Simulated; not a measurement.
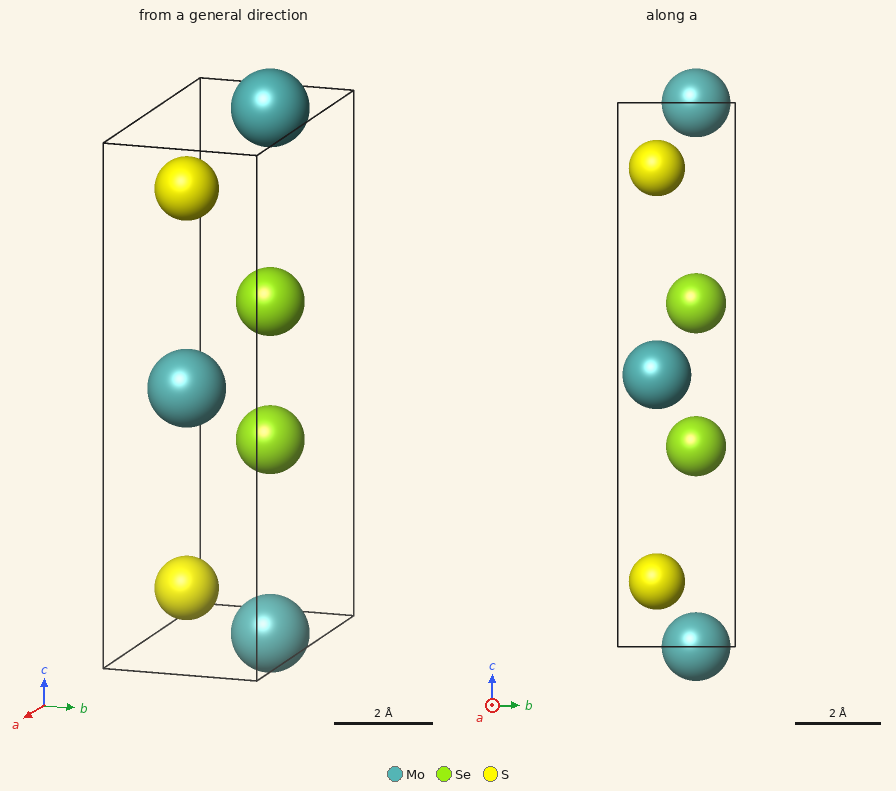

A spheres-only rendering, viewed from a general direction and along the a axis. Atoms at the boundary of the conventional unit cell (the box) are drawn once for each face, edge or corner they touch.

Q: Count the atoms and give the formula.

A: MoSeS. The cell holds 2 Mo, 2 Se, 2 S, counting shared atoms by their share.

Q: Give the crystal system and centring.

A: Primitive hexagonal.

Q: Give the space group.

A: P-6m2 (No. 187), with Mo on 1c, Mo on 1f, Se on 2h and S on 2i.

Provenance: a structure listed in the Materials Project. Cell shown after relaxation with DFT PBEsol, scalar-relativistic, plane waves, PAW.

Timing: the PBEsol cell relaxation behind this (6 atoms in its input) took 2 min of wall time on 2 threads of Arm Neoverse V2, with a peak memory of 0.56 GiB. The host was shared, so the time is rough. The program was a development build.
